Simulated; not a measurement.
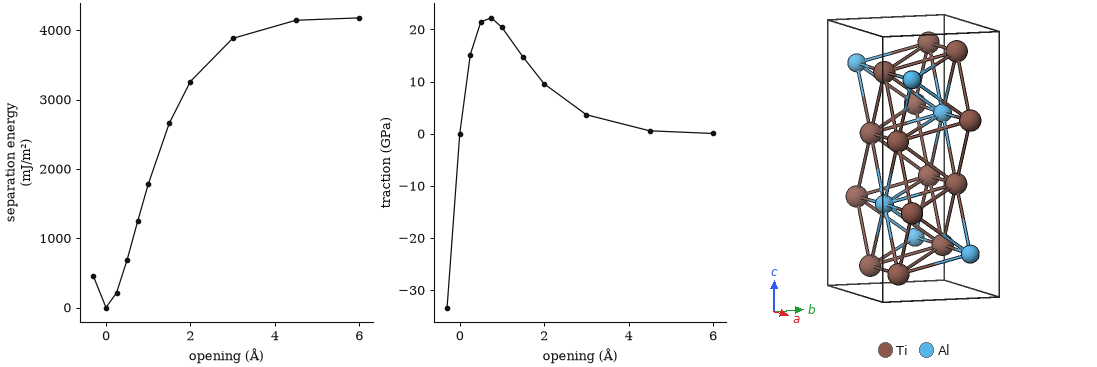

The figure shows the separation energy and traction against opening for Ti₃Al, space group P6_3/mmc (No. 194). The cell is drawn beside the plot.

The given structure:
```yaml
crystal:
  lattice:
    - [2.87767, -4.98427, 0.00000]
    - [0.00000, 0.00000, -4.65414]
    - [8.63301, 4.98427, 0.00000]
  atoms:
    - { symbol: Ti, position: [0.24532, 0.75000, 0.91511] }
    - { symbol: Ti, position: [0.74532, 0.75000, 0.41511] }
    - { symbol: Ti, position: [0.50000, 0.25000, 0.83021] }
    - { symbol: Ti, position: [0.00000, 0.25000, 0.33021] }
    - { symbol: Ti, position: [0.75468, 0.75000, 0.91511] }
    - { symbol: Ti, position: [0.25468, 0.75000, 0.41511] }
    - { symbol: Ti, position: [0.25468, 0.25000, 0.58489] }
    - { symbol: Ti, position: [0.75468, 0.25000, 0.08489] }
    - { symbol: Ti, position: [0.00000, 0.75000, 0.66979] }
    - { symbol: Ti, position: [0.50000, 0.75000, 0.16979] }
    - { symbol: Ti, position: [0.74532, 0.25000, 0.58489] }
    - { symbol: Ti, position: [0.24532, 0.25000, 0.08489] }
    - { symbol: Al, position: [0.50000, 0.75000, 0.66667] }
    - { symbol: Al, position: [0.00000, 0.75000, 0.16667] }
    - { symbol: Al, position: [0.00000, 0.25000, 0.83333] }
    - { symbol: Al, position: [0.50000, 0.25000, 0.33333] }
```

Calculation: rigid opening of a crystal across a plane by lengthening cell vector c along the normal, one cut a cell, unrelaxed, by plane-wave density functional theory with PAW datasets, free energies less that of the undisturbed cell; scalar-relativistic. Level: PBE, no spin polarisation.

```json
{"setting": "wave cutoff", "value": "420 eV"}
{"setting": "k mesh", "value": "7×8×4"}
{"setting": "occupations", "value": "Gaussian"}
{"setting": "smearing width", "value": "0.15 eV"}
{"setting": "k shift", "value": "(0, 0, 0) (mesh steps)"}
{"setting": "start", "value": "relaxed"}
{"setting": "height of the cut", "value": "0 (fraction of cell vector c)"}
```

> What work of separation does the curve reach?

The energy levels off at about 4180 mJ/m², the work of separating the two rigid halves, or 2090 mJ/m² for each new face on average.

> Is the given structure stable along this path?

Yes: the energy rises on both sides of the starting structure, which is therefore a minimum along this path.

Timing: 11 of the runs behind this (PBE single point; inputs of 16 atoms) took 42 to 90 s of wall time each (median 55 s), on 2 threads of Arm Neoverse V2. Launch command: `dft run input.yaml --threads 2 --pin off --max-ram 5120MiB --backend cpu --events-out ev --progress --plain --runs-dir out`. The hosts were shared with other jobs. The program was a development build.
